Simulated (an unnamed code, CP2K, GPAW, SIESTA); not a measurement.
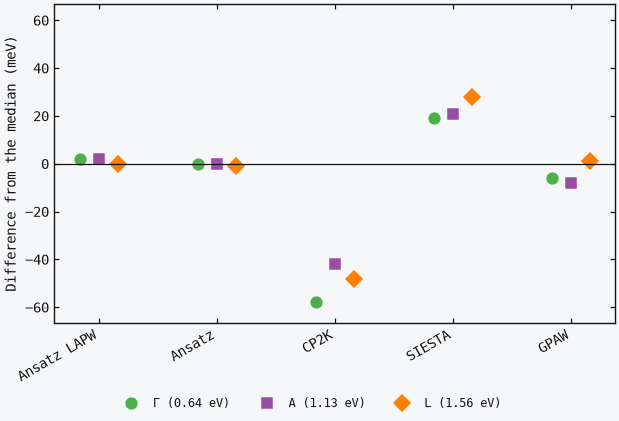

Lowest conduction level at each named k point, counted from the valence-band top at Γ, for InSe, space group P-6m2, 8 atoms in the cell; a = 4.047 Å, c = 18.052 Å (hexagonal axes). Five runs by four programs used PBEsol (no spin polarisation, no spin-orbit coupling) on the same cell and 8×8×2 k mesh. The plot shows each result less the median of the plane-wave and all-electron runs, which the legend gives.

How well do the programs agree?

Answer. The plane-wave and all-electron programs (unnamed code, unnamed-code LAPW and GPAW) agree within 11 meV at these points; their potentials differ as well, also in the shells treated as valence. CP2K departs by up to −58 meV (at Γ) and SIESTA departs by up to +28 meV (at L).

```
    program          kind  valence electrons  Γ (eV)  A (eV)  L (eV)
unnamed-code LAPW  all-electron                  –   0.643   1.129   1.557
    unnamed   plane waves                116   0.641   1.127   1.556
       CP2K   local basis                 76   0.583   1.085   1.509
     SIESTA   local basis                116   0.660   1.148   1.585
       GPAW   plane waves                 76   0.635   1.119   1.558
```

Settings. all-electron LAPW, Fermi-Dirac smearing of 0.05 eV (unnamed code). Unnamed-code PAW, 420 eV cutoff, Fermi-Dirac smearing of 0.05 eV (unnamed code). POTENTIAL_UZH In GTH-PBE-q13, Se GTH-PBE-q6; TZVP-MOLOPT-PBE-GTH basis, Fermi-Dirac smearing of 0.05 eV (CP2K). PseudoDojo 0.4 standard (PBEsol files), Fermi-Dirac smearing of 0.05 eV (SIESTA). PAW data sets generated in the run's folder for this functional, 600 eV cutoff, Fermi-Dirac smearing of 0.05 eV (GPAW 26.7.0).

Spin-orbit coupling is left out, which matters for In and Se. LDA, GGA and most meta-GGA functionals understate gaps. Most measured crystals of this composition in the Crystallography Open Database have another space group (No. 160). CP2K and SIESTA: the basis of atomic orbitals isn't converged, which shifts gaps and empty levels. The unnamed code: the PAW data sets were made with another functional. CP2K: the potentials were made for another functional.

Wall times with 8 atoms in the input: PBEsol single point in the unnamed code (2 runs), 13 to 88 s each on 4 threads. Each time covers all that its run computed. The hosts were shared with other jobs. The unnamed code was a development build.
